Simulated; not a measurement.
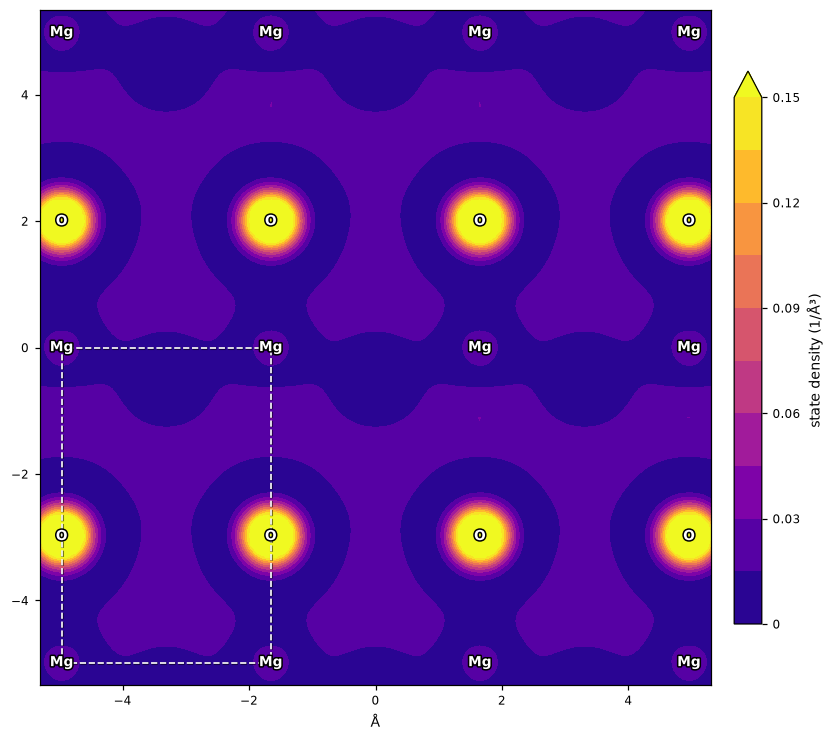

Figure. MgO. Density of the Kohn–Sham states from +3.5 to +4.1 eV about the valence-band maximum (the bottom of the conduction band), scaled to one electron a cell: a map on the (010) plane of the conventional cell.

Space group P6_3mc; the calculation finds a residual pressure of about 3 GPa at this fixed cell. This isn't the usual form at ambient conditions. The cell comes from a database of computed structures, not from a measurement.

The calculation used DFT PBE, scalar-relativistic, plane waves, PAW.

The plotted fields are those of the smooth pseudo-waves, so they aren't physical inside the PAW spheres.

The calculation's input:

```
crystal:
  lattice:
    - [3.3077869865, 0.0, 0.0]
    - [-1.6538934933, 2.8646275606, 0.0]
    - [0.0, 0.0, 4.98288167]
  atoms:
    - { symbol: Mg, position: [0.33333333, 0.66666667, 0.00215974] }
    - { symbol: Mg, position: [0.66666667, 0.33333333, 0.50215974] }
    - { symbol: O, position: [0.33333333, 0.66666667, 0.40244026] }
    - { symbol: O, position: [0.66666667, 0.33333333, 0.90244026] }
basis:
  ecutwfc: 500
  fft_grid_basis: typed
kpoints:
  mp_grid: { grid: [12, 12, 6] }
hamiltonian:
  xc: pbe
scf:
  occupations: { method: gaussian, width: 0.05 }
  n_extra_bands: 6
output:
  forces: true
  stress: false
  eigenvalues: true
  bader: false
  write_density: false
  volumetric_format: npy
  band_densities:
    - { e_range: [-2.34, -1.73] }
    - { e_range: [1.73, 2.34] }
    - { e_range: [-5.02, -3.92] }
    - { e_range: [-3.92, -2.83] }
    - { e_range: [-5.03, -1.71] }
    - { e_range: [-18.04, -17.04] }
  dos:
    e_range: [-30, 8]
    de: 0.02
    method: { smearing: { sigma: 0.03, scheme: gaussian } }
    projected: { site_lists: { Mg: [Mg], O: [O] } }
checkpoint:
  read: start.run
  write: ck
  compress: false
  write_wavefunctions: false
  write_every: 100000
```

Command:

```sh
dft run input.yaml --threads 1 --pin off --max-ram 2560MiB --backend cpu --events-out ev --progress --plain --runs-dir out
```

The picture shows the conventional cell (a = 3.31 Å, b = 3.31 Å, c = 4.98 Å, α = 90.00°, β = 90.00°, γ = 120.00°).

> Which atoms and orbitals make up these states?

Projected on a minimal set of atomic orbitals (Löwdin), they are Mg 3s (65 %) and O 2s (30 %).
- In space (atomic cells sized by Bader volumes) the density divides as O about 90 % and Mg about 10 %. The two measures disagree here: the projection uses a minimal set of atomic orbitals, while the spatial cells share out diffuse density by volume.
- It nearly vanishes midway along the shortest Mg–O contact.

Time and hardware: of two timed runs behind this (inputs of 4 atoms), the shorter took 7.9 s of wall time and the longer 37 s, on one thread of Arm Neoverse V1. The hosts were shared, so the times are rough. The program was a development build.
